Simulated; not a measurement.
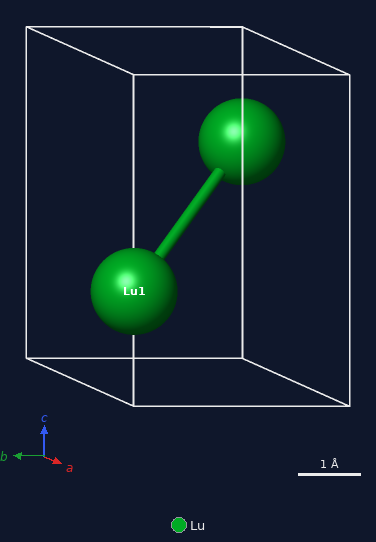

*The input geometry (ball-and-stick view of the cell of the calculation, seen at an oblique angle; atoms are numbered from 1 in the order of the input). An atom can appear more than once, as a periodic image.*

## Run report: Lu, band-structure calculation

System: Lu (P6₃/mmc, 2 atoms in the cell).
Method: DFT, LDA, all-electron LAPW, scalar-relativistic, no spin polarisation.

The structure derives from an entry of the Crystallography Open Database. It belongs to a series of runs on one base structure; here: functional lda. Figures and captions count atoms from 1; the log counts them from 0 in places.

## What the program printed
```
LAPW: plane waves up to 6.987 Å⁻¹, error target 5.0e-4 eV per atom; small_component_spin mean_spin; Lu in spheres of 1.721 Å, 35 of its electrons in bands, Dirac shells [] (how accurate: hamiltonian.pseudopotentials.lapw.basis_error, Limitations)
Engine: dft, aarch64-unknown-linux-gnu
Pseudopotentials: kind: all_electron
Pseudopotential: Lu, LAPW, valence charge 35, lapw/all_electron/scalar/gaussian/Lu, Koelling and Harmon's equation, gaussian nucleus
Functional definition: SPW92
  exchange = slater_x
  correlation = pw_c
Crystal: 2 atoms, lattice volume = 59.390 Å³
Basis set: ecut = 186.00257346737084 eV, 313 PW (Γ), exchange–correlation at level 2
Bands: 42, of which v1, the nominal top of the filled ones, is band 35 counted from 1 (34 counted from 0)
Symmetry: 24 space group operations
Space group: P63/mmc (ITA 194), of the structure as read, at distance tolerance 3.9e-5 Å
k-points: 105 of 1352
Non-local potential: Lu, projectors of the file, none
Initial density: superposition of atomic densities (chi_scale 0.1, normalization cell)
Initial wavefunctions: plane waves of lowest kinetic energy (no species holds an atomic orbital)
Functional: x = slater, c = lda
iter 1 solved again at ethr=1.14e-4 eV; its pass at ethr=1.00e-1 eV (dr2=8.00e-2 eV) is discarded
SCF iter   1: F=—  HF=-792007.588676 eV  |F-HF|=—  |Δ(HF+E_count)|=         —  Δρ=1.15e-2  dr2=8.03e-2  ethr=1.14e-4  ⟨swp⟩=2.9  Hψ=27949  notcnv=0
preconditioner: auto → Kerker (q_TF=auto, 2.804 Å⁻¹)  [metal: Δε(μ)=0.020 eV  Ē_g=12.525 eV  σ=0.030 eV  W_gap=0.17  n_scr=22 (ndim 8)  ℏωp=32.7 eV  f_vac=0.000  D(μ)=3.57/eV (n_scr^D=34)]
SCF iter   2: F=—  HF=-792007.514001 eV  |F-HF|=—  |Δ(HF+E_count)|=   7.47e-2  Δρ=6.91e-3  dr2=3.32e-2  ethr=1.14e-4  ⟨swp⟩=2.0  Hψ=14351  notcnv=0
SCF iter   3: F=—  HF=-792007.461844 eV  |F-HF|=—  |Δ(HF+E_count)|=   5.22e-2  Δρ=6.23e-3  dr2=2.76e-2  ethr=4.74e-5  ⟨swp⟩=2.0  Hψ=13628  notcnv=0
SCF iter   4: F=—  HF=-792007.454768 eV  |F-HF|=—  |Δ(HF+E_count)|=   7.08e-3  Δρ=3.65e-3  dr2=1.06e-2  ethr=3.94e-5  ⟨swp⟩=2.0  Hψ=12660  notcnv=0
SCF iter   5: F=—  HF=-792007.454722 eV  |F-HF|=—  |Δ(HF+E_count)|=   4.60e-5  Δρ=1.11e-3  dr2=1.18e-3  ethr=1.52e-5  ⟨swp⟩=2.0  Hψ=13504  notcnv=0
iter 6 solved again at ethr=8.94e-8 eV; its pass at ethr=1.68e-6 eV (dr2=6.26e-5 eV) is discarded
SCF iter   6: F=—  HF=-792007.454814 eV  |F-HF|=—  |Δ(HF+E_count)|=   9.20e-5  Δρ=2.73e-4  dr2=6.25e-5  ethr=8.94e-8  ⟨swp⟩=2.0  Hψ=22700  notcnv=0
SCF iter   7: F=—  HF=-792007.454814 eV  |F-HF|=—  |Δ(HF+E_count)|=   2.00e-7  Δρ=7.10e-5  dr2=4.34e-6  ethr=8.93e-8  ⟨swp⟩=2.0  Hψ=13627  notcnv=0
SCF iter   8: F=—  HF=-792007.454814 eV  |F-HF|=—  |Δ(HF+E_count)|=   5.18e-7  Δρ=1.50e-5  dr2=1.61e-7  ethr=6.21e-9  ⟨swp⟩=2.0  Hψ=13632  notcnv=0
SCF iter   9: F=-792007.454814 eV  HF=-792007.454814 eV  |F-HF|=3.73e-9  |Δ(HF+E_count)|=   3.49e-9  Δρ=3.88e-6  dr2=1.17e-8  ethr=2.31e-10  ⟨swp⟩=2.1  Hψ=13639  notcnv=0
SCF 1 converged in 9 iterations: F = -792007.454814 eV  dr2 = 1.17e-8
NSCF: frozen V_eff on 41 k-points
SCF converged after 9 iterations
Free energy (F): -792007.454814 eV
Harris-Foulkes:  -792007.454814 eV  (|F-HF|=3.73e-9)
Internal energy: -792007.443964 eV  (E = F + TS)
E sigma→0 (E₀):  -792007.449389 eV
Entropy (-TS):   -0.010849 eV (-5.425 meV/atom)
Fermi energy:    14.366489 eV
--- Per-component energies (eV) ---
  E_band       = -3424.597043
  E_kinetic    = 878251.441301
  E_xc         = -15934.089303
  E_electrostatic = -1654324.795962  (all electrons and nuclei)
  E_smearing   = -0.010849  (= −TS)
  E_closure    = 0.000000  (closes the sum)
  E_atoms      = -791997.368283  (free atoms, spherical and without spin; not in F)
  Σ components = -792007.454814   (vs F -792007.454814, Δ=0.00e0)
  Basis errors (estimates in eV, not in F): energy 9.9e-5 per atom: plane waves 9.0e-5 (4.6e-5 summed), levels above the bands 2.5e-75, relativity 3.8e-9, radial functions 8.3e-6, core shells 1.9e-8; eigenvalues (radial functions only) 3.4e-7; not estimated: angular momenta, meshes, grids; target (lapw.basis_error) 5.0e-4; muffin-tin radii Lu 1.721 Å
--- Forces (eV/Å), atoms counted from 1 ---
  atom   1  Lu    -0.00000000    -0.00000000     0.00000000
  atom   2  Lu     0.00000000     0.00000000     0.00000000
  max |Σ_I F_I| component: 1.85e-17 eV/Å
--- Stress (GPa, compression-positive) ---
       -5.392292       0.000000       0.000000
        0.000000      -5.392292       0.000000
        0.000000       0.000000      -6.831600
  P = ⅓ Tr σ = -5.8721 GPa (-58.721 kbar)
--- Band table (eV; the first three rows and the last of 105) ---
  k-point 0: bands = ["-172.2582", "-172.2582", "-172.2577", "-172.2577", "-172.2577", "-172.2577", "-172.2534", "-172.2534", "-172.2534", "-172.2534", "-41.8451", "-41.8143", "-12.7786", "-12.3810", "-12.3810", "-12.3064", "-12.3064", "-12.2794", "8.3917", "9.2937", "9.2968", "9.3046", "9.3303", "9.3303", "9.3378", "9.3378", "9.3458", "9.3458", "9.3543", "9.3789", "9.3789", "9.3936", "9.3972", "11.9174", "14.9740", "16.4669", "16.4669", "16.7264", "17.1390", "17.1390", "17.7325", "17.7325"]
  k-point 1: bands = ["-172.2582", "-172.2582", "-172.2577", "-172.2577", "-172.2577", "-172.2577", "-172.2534", "-172.2534", "-172.2534", "-172.2534", "-41.8439", "-41.8155", "-12.7605", "-12.3782", "-12.3782", "-12.3093", "-12.3093", "-12.2994", "8.5035", "9.2884", "9.3026", "9.3043", "9.3231", "9.3231", "9.3410", "9.3410", "9.3474", "9.3474", "9.3532", "9.3819", "9.3819", "9.3937", "9.3971", "11.7718", "14.9394", "16.4061", "16.4061", "16.6135", "17.0443", "17.0443", "17.9169", "17.9169"]
  k-point 2: bands = ["-172.2582", "-172.2582", "-172.2577", "-172.2577", "-172.2577", "-172.2577", "-172.2534", "-172.2534", "-172.2534", "-172.2534", "-41.8406", "-41.8188", "-12.7086", "-12.3701", "-12.3701", "-12.3558", "-12.3174", "-12.3174", "8.8297", "9.2851", "9.2975", "9.3146", "9.3166", "9.3166", "9.3314", "9.3314", "9.3497", "9.3608", "9.3608", "9.3863", "9.3863", "9.3941", "9.3967", "11.3413", "14.9464", "16.3068", "16.3172", "16.3172", "16.8215", "16.8215", "18.3618", "18.3618"]
  k-point 104: bands = ["-172.2582", "-172.2582", "-172.2577", "-172.2577", "-172.2577", "-172.2577", "-172.2534", "-172.2534", "-172.2534", "-172.2534", "-41.8122", "-41.8122", "-12.6832", "-12.6832", "-12.5604", "-12.5604", "-12.3710", "-12.3710", "9.3190", "9.3190", "9.3296", "9.3296", "9.3341", "9.3341", "9.3400", "9.3400", "9.3500", "9.3500", "9.3556", "9.3556", "9.3742", "9.3742", "13.4844", "13.4844", "14.1818", "14.1818", "14.7476", "14.7476", "17.5200", "17.5200", "19.5909", "19.5909"]
```

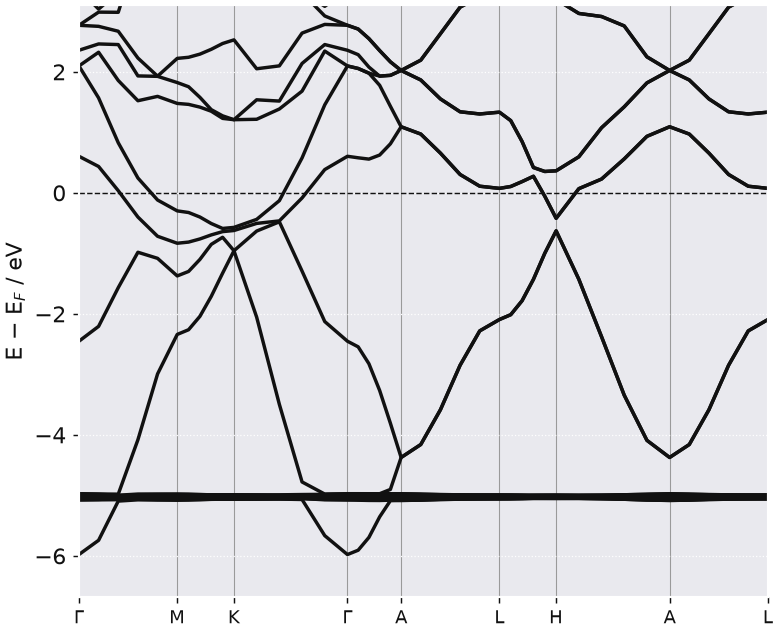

*Band structure along Γ–M–K–Γ–A–L–H–A–L, with energies from the Fermi level.*

Bands cross the Fermi level: a metal at this level of theory.

This output came from the following input.

## The input
```yaml
crystal:
  lattice:
    - [3.5098988894, 0.0, 0.0]
    - [-1.7549494447, 3.039661603, 0.0]
    - [0.0, 0.0, 5.5666]
  atoms:
    - { symbol: Lu, position: [0.3333333333, 0.6666666667, 0.25] }
    - { symbol: Lu, position: [0.6666666667, 0.3333333333, 0.75] }
kpoints:
  mp_grid: { grid: [13, 13, 8] }
  band_path:
    path:
      - [0.0, 0.0, 0.0]
      - [0.5, 0.0, 0.0]
      - [0.3333333333, 0.3333333333, 0.0]
      - [0.0, 0.0, 0.0]
      - [0.0, 0.0, 0.5]
      - [0.5, 0.0, 0.5]
      - [0.3333333333, 0.3333333333, 0.5]
      - [0.0, 0.0, 0.5]
      - [0.5, 0.0, 0.5]
    npoints: 5
scf:
  occupations: { method: fermi_dirac, width: 0.03 }
hamiltonian:
  xc: lda
  pseudopotentials: { kind: all_electron, lapw: { basis_error: 0.0005 } }
output:
  forces: true
  stress: true
  eigenvalues: true
```

Run as:
```bash
dft run input.yaml --threads 1 --pin off --max-ram 2048MiB --backend cpu --events-out ev --progress --plain --runs-dir out
```

## Summary

- outcome: converged
- space group (tolerance 0.01 Å): P6₃/mmc (194)
- electrons in bands: 70
- free energy: −792007.4548 eV
- Fermi energy: 14.366 eV
- pressure: −5.87 GPa
- electronic character: metal
- largest force (length of the vector): under 0.001 eV/Å
- hardware: 1 thread of Arm Neoverse V2, 24 GiB of memory available, shared host
- wall time: 47 s
- peak memory: 0.51 GiB

## Notes

The cell is under a tension of 5.9 GPa at this level, so it is not at its volume of zero pressure.
